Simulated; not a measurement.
TaN: single-point calculation (part 1 of 2)

- system: TaN (slab, 24 atoms in the cell)
- method: DFT r2SCAN, scalar-relativistic, plane waves, PAW, no spin polarisation

The structure derives from an entry of the Crystallography Open Database. It belongs to a series of runs on one base structure; here: (2 1 0) slab cut from the bulk. Figures and captions count atoms from 1; the log counts them from 0 in places.

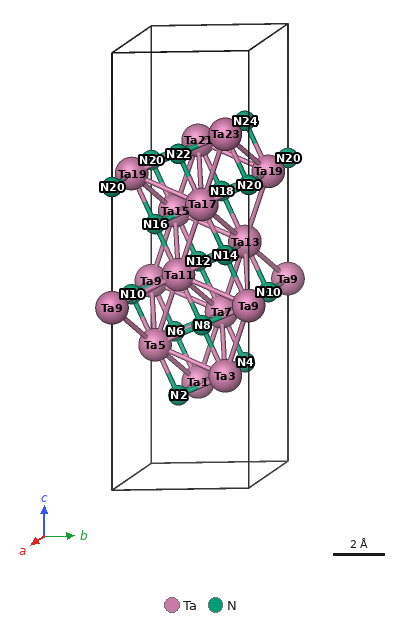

The structure (ball-and-stick view of the cell of the calculation, with the vacuum cut short, seen slightly off an axis; atoms are numbered from 1 in the order of the input). An atom can appear more than once, as a periodic image.

### Input
```yaml
crystal:
  lattice:
    - [4.3965326308, 0.0, 0.0]
    - [-2.1982663154, 4.9154729139, 0.0]
    - [0.0, 0.0, 25.8140404105]
  atoms:
    - { symbol: Ta, position: [0.2, 0.4, 0.2905395622] }
    - { symbol: "N", position: [0.7, 0.4, 0.2905395622] }
    - { symbol: Ta, position: [0.9, 0.8, 0.3286232782] }
    - { symbol: "N", position: [0.4, 0.8, 0.3286232782] }
    - { symbol: Ta, position: [0.6, 0.2, 0.3667069941] }
    - { symbol: "N", position: [0.1, 0.2, 0.3667069941] }
    - { symbol: Ta, position: [0.3, 0.6, 0.4047907101] }
    - { symbol: "N", position: [0.8, 0.6, 0.4047907101] }
    - { symbol: Ta, position: [0.0, 0.0, 0.4428744261] }
    - { symbol: "N", position: [0.5, 0.0, 0.4428744261] }
    - { symbol: Ta, position: [0.7, 0.4, 0.480958142] }
    - { symbol: "N", position: [0.2, 0.4, 0.480958142] }
    - { symbol: Ta, position: [0.4, 0.8, 0.519041858] }
    - { symbol: "N", position: [0.9, 0.8, 0.519041858] }
    - { symbol: Ta, position: [0.1, 0.2, 0.5571255739] }
    - { symbol: "N", position: [0.6, 0.2, 0.5571255739] }
    - { symbol: Ta, position: [0.8, 0.6, 0.5952092899] }
    - { symbol: "N", position: [0.3, 0.6, 0.5952092899] }
    - { symbol: Ta, position: [0.5, 0.0, 0.6332930059] }
    - { symbol: "N", position: [0.0, 0.0, 0.6332930059] }
    - { symbol: Ta, position: [0.2, 0.4, 0.6713767218] }
    - { symbol: "N", position: [0.7, 0.4, 0.6713767218] }
    - { symbol: Ta, position: [0.9, 0.8, 0.7094604378] }
    - { symbol: "N", position: [0.4, 0.8, 0.7094604378] }
basis:
  ecutwfc: 500
kpoints:
  mp_grid: { grid: [9, 7, 1] }
hamiltonian:
  xc: r2scan
scf:
  occupations: { method: gaussian, width: 0.1 }
output:
  forces: true
  stress: true
  eigenvalues: true
  write_density: true
  write_potential: true
  elf: true
  volumetric_format: npy
efield:
  axis: 3
  dipole_correction: true
  ramp_width: 0.04
```

Machine: 4 threads of Intel Xeon @ 2.90GHz (Ice Lake), 192 GiB of memory available, shared host.

Run as:
```bash
dft run input.yaml --threads 4 --pin off --max-ram 10240MiB --backend cpu --events-out ev --progress --plain --runs-dir out
```

### Log
```
Warning: crystal.symmetry: narrowed to the stabiliser of the k-point mesh — unitary ops 2 → 1; excluded 1 operation that carries a point of the 9×7×1 mesh (shift [0, 0, 0]) off the mesh (the run samples exactly the mesh kpoints.mp_grid names, as under crystal.symmetry.detect: false, and its converged state has the mesh's symmetry, not the crystal's; ε∞, the Born charges and the force constants of a linear response (`dielectric:` by the response, `phonons.method: dfpt`) are averaged over those of the crystal's operations that the state keeps within a tolerance, where `mesh_tensors`, `unaveraged_element` or `gamma_mean_max_change_ev_ang2` stands beside them; a row that `dielectric.field_direction` solves alone is averaged likewise, with nothing beside; a Γ-centred mesh of equal divisions is mapped onto itself by every operation and keeps the whole group, as does a half-shifted one under kpoints.further_shifts: images)
Engine: dft, x86_64-unknown-linux-gnu
Pseudopotentials: kind: paw
Pseudopotential: Ta, paw, valence charge 13, recommended cutoff 500 eV (meta_gga), Ta.paw
Pseudopotential: N, paw, valence charge 5, recommended cutoff 500 eV (meta_gga), N.paw
Functional definition: r2SCAN
  parameter k0 = 0.174
  parameter k1 = 0.065
  parameter a1 = 4.9479
  exchange = r2scan_x(k0 = k0, k1 = k1, a1 = a1)
  correlation = r2scan_c
Crystal: 24 atoms, lattice volume = 557.868 Å³
Basis set: ecut = 500 eV, 14015 PW (Γ), exchange–correlation on 144×160×768 points (64 copies of the dense FFT grid, shifted against one another)
Bands: 132, of which v1, the nominal top of the filled ones, is band 108 counted from 1 (107 counted from 0)
Symmetry: 1 space group operations
k-points: 32 of 63 (time reversal used)
Non-local potential: Ta, projectors of the file, l = 0: 3, l = 1: 2, l = 2: 2, l = 3: 1
Non-local potential: N, projectors of the file, l = 0: 2, l = 1: 2, l = 2: 1
PAW form: soft (Blöchl's): semilocal exchange-correlation on the pseudo side does not see the compensation charge
PAW frozen core: Ta, regenerated for the run's functional (the file was generated under x = pbe(κ = 0.804, μ = 0.2195149727645171), c = pbe(β = 0.06672455060314922))
PAW frozen core: N, regenerated for the run's functional (the file was generated under x = pbe(κ = 0.804, μ = 0.2195149727645171), c = pbe(β = 0.06672455060314922))
PAW one-centre angular grid: Ta, 590 points (default); XC on 160 Gauss nodes
PAW one-centre angular grid: N, 302 points (default); XC on 160 Gauss nodes
Initial density: superposition of atomic densities (neutral atoms: chi_scale 0, normalization atom), corrected by the library's trained network
Initial wavefunctions: pseudopotential atomic-orbital guess
Functional: x = r2scan, c = r2scan; τ floored in thin density (d = 2e-4 eV/Å³)
SCF iter   1: F=—  HF=-123965.692179 eV  |F-HF|=—  |Δ(HF+E_count)|=         —  Δρ=7.36e-3  dr2=5.93e-1  dr2_τ=1.40e0  ethr=1.77e-3  p=0.000 e·Å  D=3.59e-13 V/Å  ΔV_dip=-0.00 eV  dr2_dipole=3.87e-7  V_vac-E_F(+/−)=3.82/3.82 eV  ⟨swp⟩=8.9  Hψ=21684  notcnv=0
efield: sawtooth ramp at fractional position 0.9800 (placed from the atoms, in the widest stretch of the axis that holds none; the zero of the levels goes with the place), width 0.0400; the density the first Hamiltonian is built on has a dipole p = 0.000 e·Å; the dipole correction subtracts the counter field D = 3.59e-13 V/Å, which shifts the + side's vacuum level by -0.00 eV against the − side's; the planar-averaged density in the ramp window peaks in size at 3.2e-5 e/Å³
preconditioner: auto → LDOS  [metal: Δε(μ)=0.025 eV  Ē_g=9.485 eV  σ=0.100 eV  W_gap=0.14  n_scr=108 (ndim 8)  ℏωp=17.2 eV  f_vac=0.471  D(μ)=9.38/eV (n_scr^D=60)  β→1.0]
SCF iter   2: F=—  HF=-123966.431439 eV  |F-HF|=—  |Δ(HF+E_count)|=   7.39e-1  Δρ=3.73e-3  dr2=6.16e-1  dr2_τ=2.01e-2  ethr=2.74e-4  p=0.000 e·Å  D=1.70e-5 V/Å  ΔV_dip=-0.00 eV  dr2_dipole=2.00e-6  V_vac-E_F(+/−)=3.62/3.63 eV  ⟨swp⟩=2.5  Hψ=7832  notcnv=0  defer=448
SCF iter   3: F=—  HF=-123966.414841 eV  |F-HF|=—  |Δ(HF+E_count)|=   1.66e-2  Δρ=1.09e-3  dr2=1.31e-2  dr2_τ=8.94e-4  ethr=2.74e-4  p=0.000 e·Å  D=5.98e-7 V/Å  ΔV_dip=-0.00 eV  dr2_dipole=3.50e-10  V_vac-E_F(+/−)=3.70/3.70 eV  ⟨swp⟩=2.0  Hψ=4272  notcnv=0  defer=448
SCF iter   4: F=—  HF=-123966.418818 eV  |F-HF|=—  |Δ(HF+E_count)|=   3.98e-3  Δρ=6.16e-4  dr2=2.96e-3  dr2_τ=3.80e-4  ethr=6.08e-6  p=0.000 e·Å  D=2.89e-6 V/Å  ΔV_dip=-0.00 eV  dr2_dipole=5.80e-9  V_vac-E_F(+/−)=3.71/3.71 eV  ⟨swp⟩=3.8  Hψ=9137  notcnv=0  defer=448
SCF iter   5: F=—  HF=-123966.418529 eV  |F-HF|=—  |Δ(HF+E_count)|=   2.89e-4  Δρ=1.92e-4  dr2=3.44e-4  dr2_τ=5.68e-5  ethr=1.37e-6  p=0.000 e·Å  D=2.64e-6 V/Å  ΔV_dip=-0.00 eV  dr2_dipole=5.15e-9  V_vac-E_F(+/−)=3.71/3.71 eV  ⟨swp⟩=2.2  Hψ=6429  notcnv=0  defer=448
SCF iter   6: F=—  HF=-123966.418591 eV  |F-HF|=—  |Δ(HF+E_count)|=   6.24e-5  Δρ=7.23e-5  dr2=7.88e-5  dr2_τ=3.76e-6  ethr=1.59e-7  p=0.000 e·Å  D=5.30e-7 V/Å  ΔV_dip=-0.00 eV  dr2_dipole=7.09e-12  V_vac-E_F(+/−)=3.71/3.71 eV  ⟨swp⟩=2.9  Hψ=5855  notcnv=0  defer=448
SCF iter   7: F=—  HF=-123966.418969 eV  |F-HF|=—  |Δ(HF+E_count)|=   3.78e-4  Δρ=3.88e-5  dr2=3.37e-5  dr2_τ=1.01e-6  ethr=3.65e-8  p=0.000 e·Å  D=4.98e-7 V/Å  ΔV_dip=-0.00 eV  dr2_dipole=3.88e-10  V_vac-E_F(+/−)=3.71/3.71 eV  ⟨swp⟩=2.8  Hψ=6396  notcnv=0  defer=448
SCF iter   8: F=—  HF=-123966.418971 eV  |F-HF|=—  |Δ(HF+E_count)|=   2.09e-6  Δρ=1.27e-5  dr2=5.09e-6  dr2_τ=9.03e-8  ethr=1.56e-8  p=-0.000 e·Å  D=-3.09e-8 V/Å  ΔV_dip=0.00 eV  dr2_dipole=1.57e-11  V_vac-E_F(+/−)=3.72/3.72 eV  ⟨swp⟩=2.1  Hψ=5399  notcnv=0  defer=448
SCF iter   9: F=—  HF=-123966.418972 eV  |F-HF|=—  |Δ(HF+E_count)|=   1.88e-7  Δρ=4.43e-6  dr2=5.71e-7  dr2_τ=1.06e-8  ethr=2.36e-9  p=-0.000 e·Å  D=-3.49e-8 V/Å  ΔV_dip=0.00 eV  dr2_dipole=1.38e-11  V_vac-E_F(+/−)=3.72/3.72 eV  ⟨swp⟩=2.5  Hψ=4637  notcnv=0  defer=448
SCF iter  10: F=-123966.418972 eV  HF=-123966.418972 eV  |F-HF|=1.16e-8  |Δ(HF+E_count)|=   7.59e-8  Δρ=1.38e-6  dr2=1.62e-8  dr2_τ=1.38e-9  ethr=4.63e-11  p=-0.000 e·Å  D=-3.81e-8 V/Å  ΔV_dip=0.00 eV  dr2_dipole=6.50e-12  V_vac-E_F(+/−)=3.72/3.72 eV  ⟨swp⟩=22.9  Hψ=45300  notcnv=0
SCF 1 converged in 10 iterations: F = -123966.418972 eV  dr2 = 1.62e-8
  greatest PAW one-centre occupation: 0.998 electrons in one spin orbital (limit 2), on the Ta atom at site 10 (counted from 0), in its partial waves of l = 0
```

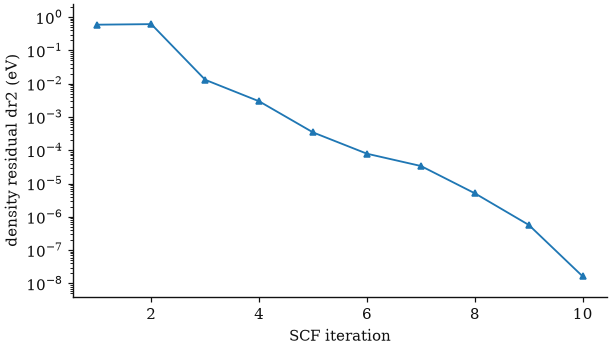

Convergence of the self-consistent field: density residual dr2 against the SCF iteration. The residual falls almost steadily, with no more than small rises.

```
WARN: The output density's exchange-correlation potential varies sharply where the density is thin. Do not read a vacuum level from v_tot or v_xc, or from such a field of the output density. On a cell that repeats whose density bears no net charge and no dipole along the vacuum's axis use v_es (v_loc + v_h of the components); under efield.dipole_correction with no amplitude use v_es + v_field, which holds any external_charges[].barrier, or the levels of the report's work_function block, which leave it out; under a non-zero efield.amplitude the vacuum is tilted and has no level; on a cell that repeats and bears such a dipole with no correction it is tilted too, and efield.dipole_correction with no amplitude gives each side of its ramp a level where efield: is served; in a cell that repeats whose density bears a net charge (total_charge, or a fill off its count) it is curved and has none; of a slab under crystal.periodic whose density bears no net charge use v_es, which has a level on each side, short of where the two are joined; of another it falls or rises all the way out and has none; of a slab beside external_charges read slab_vacuum_level instead, which it has where they leave it neutral. The grid or the basis barely resolves most such structure, and the values can differ between equally converged runs; as a rule a tighter scf.convergence.dr2_threshold does not remove it. Where the density itself ripples (under the LDA too) a higher basis.ecutwfc lessens it. The files hold the spikes' plane waves up to the density's cutoff. Files: v_tot_of_output_density and the like, and their columns of v_z.tsv (output.write_potential); v_xc_of_output_density and the like, and their columns of v_comp_z.tsv (output.write_potential_components). Measured: with its Gaussian average of σ = 0.25 Å subtracted twice, the exchange-correlation potential is over 0.1 eV at 6325 of the grid points where the equally averaged density (valence and model cores) is under 1e-3 e/Å³, and 1.40 eV at the most among them, at an averaged density of 1.1e-7 e/Å³. The input density's (outcome.potential() and, of a run that writes arrays, v_tot and v_xc) is over 0.1 eV, so measured, at 2691 points of its own thin density, 0.522 eV at the most. See output.write_potential in the manual, Limitations
SCF converged after 10 iterations
Free energy (F): -123966.418972 eV
Harris-Foulkes:  -123966.418972 eV  (|F-HF|=1.16e-8)
Internal energy: -123966.367711 eV  (E = F + TS)
E sigma→0 (E₀):  -123966.393342 eV
Entropy (-TS):   -0.051260 eV (-2.136 meV/atom)
Fermi energy:    7.861335 eV
Dipole field:    D = 0.000002 V/Å  (p = 0.000006 e·Å, saw-weighted, corrected)
Work function:   Φ+ = 3.7151 eV   Φ− = 3.7152 eV
Levels:          The Fermi level and band energies are counted from a zero that moves with the ramp; work functions are not
--- Per-component energies (eV) ---
  E_band       = -3649.864852
  E_kinetic    = 5991.428172
  E_local      = -254025.334895  (includes V_loc(G=0)·N_el)
  E_nonlocal   = 711.478382
  E_hartree    = 124421.616129
  E_xc         = -3172.791240
  E_vxc        = -3682.132541  (∫ρ·V_xc dr)
  E_paw        = -102621.392911  (= ΣΔE_a)
  E_vpaw       = -1680.162808  (= ΣTr[D̂ρ^β])
  E_aug_tail   = 0.000961  (compensation charges beyond the density's cutoff)
  E_vtau       = 191.645985  (kinetic-family band-sum trace: ∫τ·v_τ [+ j·A + Jᵃ·Aᵃ] dr)
  E_efield     = 0.000000  (sawtooth field / dipole correction)
  E_vefield    = 0.000000  (∫n·V_field dr)
  E_ewald      = 104738.057829
  E_core_change = -9.430138  (= ΣΔE_core)
  E_smearing   = -0.051260  (= −TS)
  E_closure    = 0.000000  (closes the sum)
  Σ components = -123966.418972   (vs F -123966.418972, Δ=0.00e0)
--- Forces (eV/Å), atoms counted from 1 ---
  atom   1  Ta     0.01833050    -0.00560682     3.42899477
  atom   2  N     -0.01916505     0.54447679    -0.59676826
  atom   3  Ta    -0.02098305    -0.43422206    -0.25828080
  atom   4  N      0.00732380    -0.06351775    -0.60320182
  atom   5  Ta    -0.01297237    -0.33867613    -1.21743780
  atom   6  N      0.01773700     0.65670526    -0.70694926
  atom   7  Ta    -0.00700703    -0.00503489    -0.39151293
  atom   8  N      0.00904142     0.14563393    -0.47956119
  atom   9  Ta    -0.00027200    -0.20111341     0.38536270
  atom  10  N      0.00150221    -0.15100482     0.18022944
  atom  11  Ta     0.01370437    -0.05517890    -0.06396987
  atom  12  N     -0.00527645    -0.08396725     0.24026662
  atom  13  Ta    -0.01370449     0.05517865     0.06396971
  atom  14  N      0.00528172     0.08397216    -0.24026582
  atom  15  Ta     0.00027164     0.20111320    -0.38536256
  atom  16  N     -0.00150464     0.15100139    -0.18023041
  atom  17  Ta     0.00700731     0.00503475     0.39151198
  atom  18  N     -0.00904762    -0.14564462     0.47956012
  atom  19  Ta     0.01297222     0.33867661     1.21743677
  atom  20  N     -0.01773714    -0.65670665     0.70694925
  atom  21  Ta     0.02098229     0.43422166     0.25828073
  atom  22  N     -0.00732309     0.06351635     0.60319837
  atom  23  Ta    -0.01833008     0.00560605    -3.42899375
  atom  24  N      0.01917008    -0.54448263     0.59676634
  max |Σ_I F_I| component: 1.91e-5 eV/Å
--- Stress (GPa, compression-positive) ---
       -8.075303      -0.014345       0.021590
       -0.014345      -4.107979      -0.898108
        0.021589      -0.898109      -2.102619
  P = ⅓ Tr σ = -4.7620 GPa (-47.620 kbar)
--- Band table (eV; the first three rows and the last of 32) ---
```

Cost: the r2SCAN single point behind this (24 atoms in its input) needed 2.6 min of wall time on 4 threads of Intel Xeon Platinum 8375C (Ice Lake). The machine was shared, so the time is rough. The program was a development build.
